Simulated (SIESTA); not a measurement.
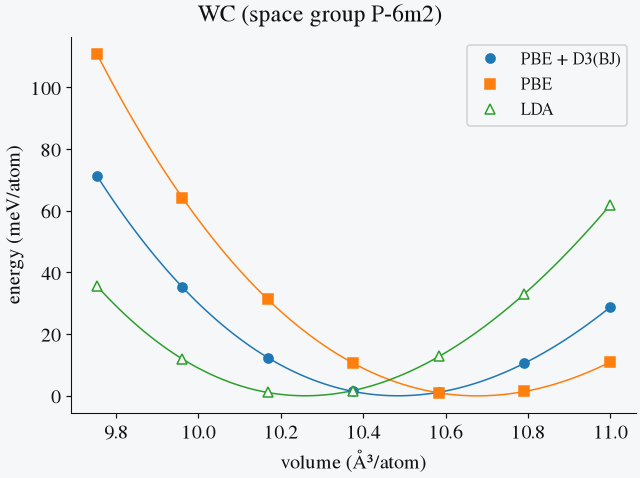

Figure. Energy against volume, with one curve for each functional, for WC (space group P-6m2).

The fitted equilibrium volumes, smallest first, are LDA 10.259, PBE + D3(BJ) 10.484, PBE 10.677 Å³/atom. The fitted bulk moduli, smallest first, are PBE 379.9, PBE + D3(BJ) 395.7, LDA 419.7 GPa.

Calculation (SIESTA 5.4.2): DFT in numerical atomic orbitals with pseudopotentials, no spin polarisation; energies at scaled volumes of the given cell, shape and fractions fixed, counted from the fit's minimum, third-order Birch-Murnaghan fit. All runs: no spin polarisation.

```tsv
setting	value
k mesh	10×10×9
occupations	Fermi–Dirac
smearing width	0.05 eV
potentials	PseudoDojo 0.4 standard, converted to PSML, two zetas on semicore shells
```

Note: mulliken charges mean little with such far-reaching orbitals; short basis over semicore shells; the atomic fractions, and in a volume scan the shape, are frozen while scaling, which makes layered, chain and framework solids too stiff.

Time and hardware: 24 timed runs behind this (inputs of 2 atoms) took 52 s to 9.7 min of wall time each (median 72 s), on one thread of various Arm Neoverse and Intel Xeon processors. The hosts were shared with other jobs, which can slow a run.
